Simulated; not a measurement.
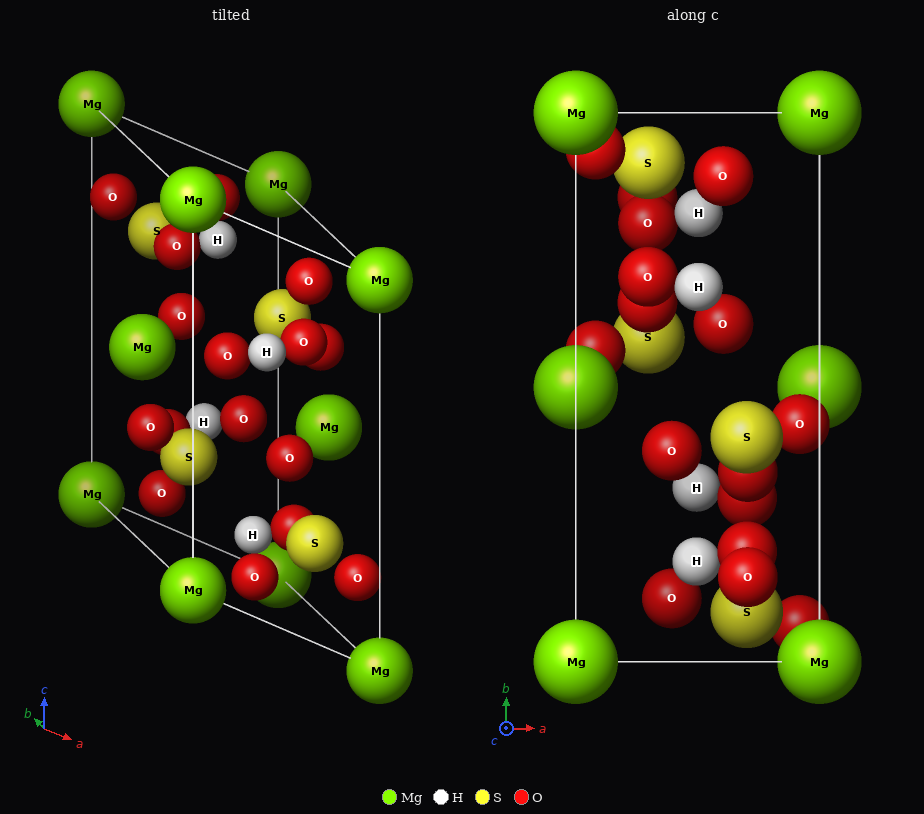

Spheres-only representation of a periodic structure, projected slightly off an axis and along the c axis. Lines trace the edges of the simulation cell.

Here is the input:
```yaml
crystal:
  lattice:
    - [4.9616782723, 0.0, 0.0790683359]
    - [0.0, 10.0584259018, 0.0]
    - [-4.2074032154, 0.0, 8.3301153242]
  atoms:
    - { symbol: Mg, position: [0.0, 0.5, 0.5] }
    - { symbol: Mg, position: [0.0, 0.0, 0.0] }
    - { symbol: H, position: [0.4958338431, 0.1826809585, 0.6663415684] }
    - { symbol: H, position: [0.4958338431, 0.3173190415, 0.1663415684] }
    - { symbol: H, position: [0.5041661569, 0.8173190415, 0.3336584316] }
    - { symbol: H, position: [0.5041661569, 0.6826809585, 0.8336584316] }
    - { symbol: S, position: [0.7016920813, 0.4090365108, 0.7422018891] }
    - { symbol: S, position: [0.7016920813, 0.0909634892, 0.2422018891] }
    - { symbol: S, position: [0.2983079187, 0.5909634892, 0.2577981109] }
    - { symbol: S, position: [0.2983079187, 0.9090365108, 0.7577981109] }
    - { symbol: O, position: [0.2966873242, 0.7011990438, 0.7692928951] }
    - { symbol: O, position: [0.2966873242, 0.7988009562, 0.2692928951] }
    - { symbol: O, position: [0.7033126758, 0.2988009562, 0.2307071049] }
    - { symbol: O, position: [0.7033126758, 0.2011990438, 0.7307071049] }
    - { symbol: O, position: [0.3942393037, 0.3845818483, 0.5869671417] }
    - { symbol: O, position: [0.3942393037, 0.1154181517, 0.0869671417] }
    - { symbol: O, position: [0.6057606963, 0.6154181517, 0.4130328583] }
    - { symbol: O, position: [0.6057606963, 0.8845818483, 0.9130328583] }
    - { symbol: O, position: [0.2940327572, 0.654268858, 0.6012928469] }
    - { symbol: O, position: [0.2940327572, 0.845731142, 0.1012928469] }
    - { symbol: O, position: [0.7059672428, 0.345731142, 0.3987071531] }
    - { symbol: O, position: [0.7059672428, 0.154268858, 0.8987071531] }
    - { symbol: O, position: [0.9193166047, 0.4328691469, 0.705399204] }
    - { symbol: O, position: [0.9193166047, 0.0671308531, 0.205399204] }
    - { symbol: O, position: [0.0806833953, 0.5671308531, 0.294600796] }
    - { symbol: O, position: [0.0806833953, 0.9328691469, 0.794600796] }
basis:
  ecutwfc: 420
kpoints:
  mp_grid: { grid: [6, 4, 4] }
hamiltonian:
  xc: pbe
  dispersion: d3bj
scf:
  occupations: { method: gaussian, width: 0.02 }
output:
  forces: true
  stress: true
  eigenvalues: true
  populations: true
  write_density: true
  write_potential: true
  elf: true
  volumetric_format: npy
```
Run as:
```sh
dft run input.yaml --threads 4 --pin off --max-ram 7168MiB --backend cpu --events-out ev --progress --plain --runs-dir out
```

Level of theory and settings: DFT PBE+D3(BJ), scalar-relativistic, plane waves, PAW, wavefunction cutoff 420 eV, k-point mesh 6×4×4, Gaussian smearing of 0.02 eV, no spin polarisation.

**Is the electronic structure metallic or gapped?**

A semiconductor at this level, with a gap of 1.96 eV on the k-mesh (the true edges may lie between mesh points, so the gap can be somewhat smaller).

**How far is the cell from zero pressure?**

The computed pressure is 7.4 GPa (compressed: it would expand). The stress isn't hydrostatic: its largest component is 28.7 GPa in size.

Provenance: a structure listed in the Materials Project. The cell was then strained or its atoms displaced on purpose. It was run through an electronic-structure code as a DFT input.

At this level of theory the cell isn't at rest (compressed, at 7 GPa and force components up to 18.0 eV/Å), so its distances can differ from those at equilibrium, the more so the softer the solid.

Run time: the PBE+D3(BJ) single point behind this (26 atoms in its input) took 87 s of wall time on 4 threads of Arm Neoverse N1, with a peak memory of 1.9 GiB. The host was shared, so the time is rough. The program was a development build.
